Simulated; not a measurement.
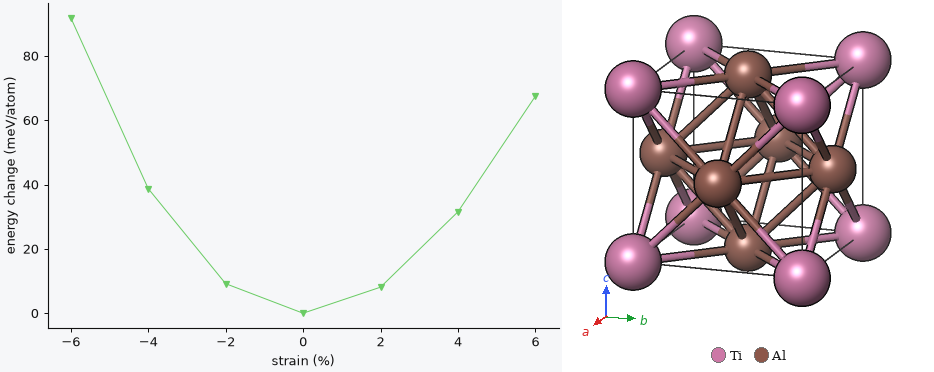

Calculation: energy, stress and cell of a relaxed crystal along a series of strains, atoms and what the cell freedom names relaxed within the symmetry; plane waves with PAW datasets, Γ-centred k mesh; energies extrapolated to zero smearing. Level: r2SCAN, no spin polarisation.

- wave cutoff: 500 eV
- k mesh: 14×14×14
- occupations: Gaussian
- smearing width: 0.1 eV
- strain kind: biaxial in the ab plane
- cell freedom: length and tilt of c free

Cell as given: a = 3.956 Å, b = 3.956 Å, c = 3.956 Å, α = 90.00°, β = 90.00°, γ = 90.00°; 4 atoms.

Energy change against strain for TiAl₃, space group Pm-3m (No. 221). The cell is drawn beside the plot.

The energy rises on both sides of the starting structure, which is therefore the lowest of these points. The energy change is 91.90 meV/atom at strain −6 % and 67.50 meV/atom at 6 %; the lowest computed point is at strain 0 % (0.00 meV/atom). The solid is metallic at every point.

Wall time of the runs with 4 atoms in the input: r2SCAN single point, 4.8 s; r2SCAN cell relaxation (6 runs), 34 to 41 s each. They ran on one thread of AMD EPYC 9R45 (Zen 5). The times give a sense of scale, and aren't a controlled comparison. The hosts were shared, so the times are rough. The program was a development build.
